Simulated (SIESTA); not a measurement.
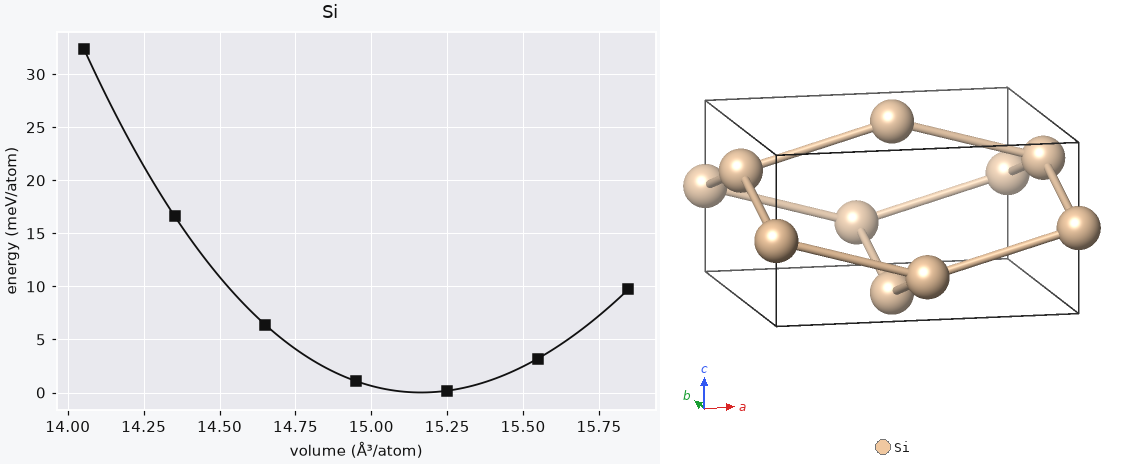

The plot gives the computed energy against volume for Si, space group I4_1/amd (No. 141). The conventional cell is drawn beside the plot.

Starting cell:
```
Si
1.0
    -2.37137    2.37137    1.32927
     2.37137   -2.37137    1.32927
     2.37137    2.37137   -1.32927
Si
2
Direct
  0.50000 0.50000 0.00000
  0.25000 0.75000 0.50000
```

Calculation (SIESTA 5.4.2): DFT in numerical atomic orbitals with pseudopotentials, no spin polarisation; energies at scaled volumes of the given cell, shape and fractions fixed, counted from the fit's minimum, third-order Birch-Murnaghan fit. Level: PBEsol.

- k mesh: 11×11×11
- occupations: Fermi–Dirac
- smearing width: 0.05 eV
- potentials: PseudoDojo 0.4 standard, converted to PSML, two zetas on semicore shells
- program settings: basis DZP, mesh cutoff 500 Ry

This calculation gives: equilibrium volume 15.16 Å³/atom and bulk modulus 110 GPa.

Now the level changes from PBEsol to LDA. Predict the effect.

The equilibrium volume falls from 15.16 to 14.93 Å³/atom (−1.5 %) and the bulk modulus hardly changes (110 and 111 GPa).

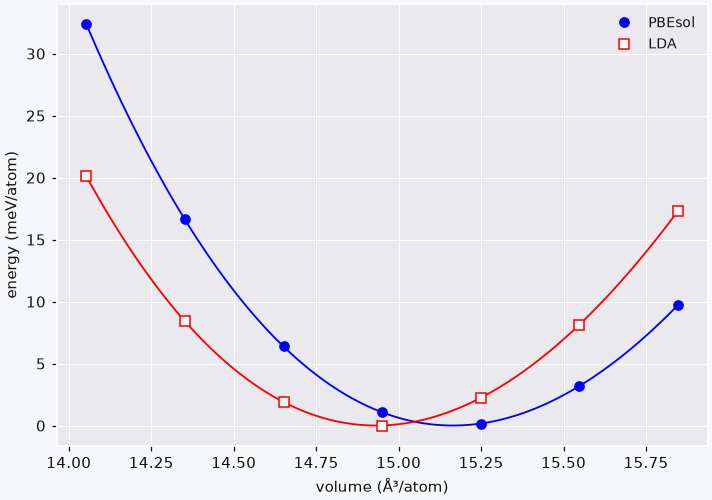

The two results together.

For both, limits of the calculation: mulliken charges mean little with such far-reaching orbitals; the atomic fractions, and in a volume scan the shape, are frozen while scaling, which makes layered, chain and framework solids too stiff.

V0 and the bulk modulus come from third-order Birch–Murnaghan fits.

Wall-clock times with 2 atoms in the input: PBEsol single point (7 runs), 37 to 49 s each; LDA single point (7 runs), 82 s to 1.7 min each; PBEsol equation of state, 5 min; LDA equation of state, 10 min. They ran on one thread of Intel Xeon 6975P-C (Granite Rapids) or Intel Xeon Platinum 8259CL (Skylake/Cascade Lake). Each time covers all that its run computed. The hosts were shared with other jobs, which can slow a run.
